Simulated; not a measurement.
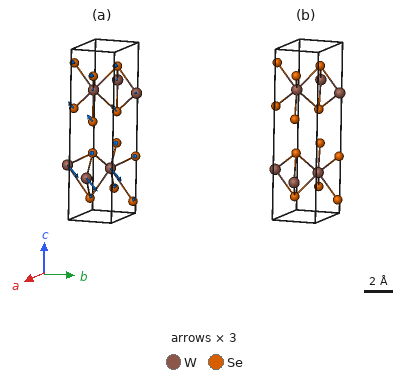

The structure of crystalline WSe$_{2}$ (set up in P1) before (left) and after (right) a relaxation, at one scale. The blue arrows give the displacements, 3 times their true length.

A ball-and-stick model of the cell of the calculation, reduced to other axes, seen from a free direction. Lengths and directions refer to the drawn axes.

Case: all atoms moved at random, sigma 0.15 Å for each component, cell strained at random, sigma 0.03; relaxed back.

The calculation used DFT PBEsol, scalar-relativistic, plane waves, PAW. Settings: plane-wave cutoff 420 eV; k-point mesh 12 × 12 × 2; occupations gaussian; smearing width 0.05 eV; no spin polarisation; atoms relaxed in a fixed cell; force threshold 0.01 eV/Å; at most 80 steps.

Question: What changed between the two?

Answer: After 4 accepted moves (5 points after the start) the energy has fallen by 489 meV per atom. Largest force component: 9.8 eV/Å at the start, 0.0043 eV/Å at the end. 1 step only repeated the SCF at the same geometry. The atom that moves furthest is a W atom (0.42 Å roughly along [0 3 −1]). By element the largest moves are W 0.42 Å, Se 0.23 Å. The cell stays as it was. Some distances before and after: Se–W 3.020 → 2.541 Å, Se–W 2.212 → 2.522 Å, Se–W 2.209 → 2.487 Å, Se–W 2.719 → 2.517 Å. Among the angles between lasting bonds that change: Se–W–Se 147.9° → 133.8°, W–Se–W 90.3° → 77.4°, Se–W–Se 90.3° → 77.4°. The space group (tolerance 0.01 Å) goes from P1 (No. 1) to P-1 (No. 2). Cost: 9.3 min on 1 thread of Arm Neoverse V1, on a shared host, peak memory 0.9 GiB.

Limits of the set-up: without a dispersion correction the spacing of layers or molecules that only dispersion holds together is unreliable.
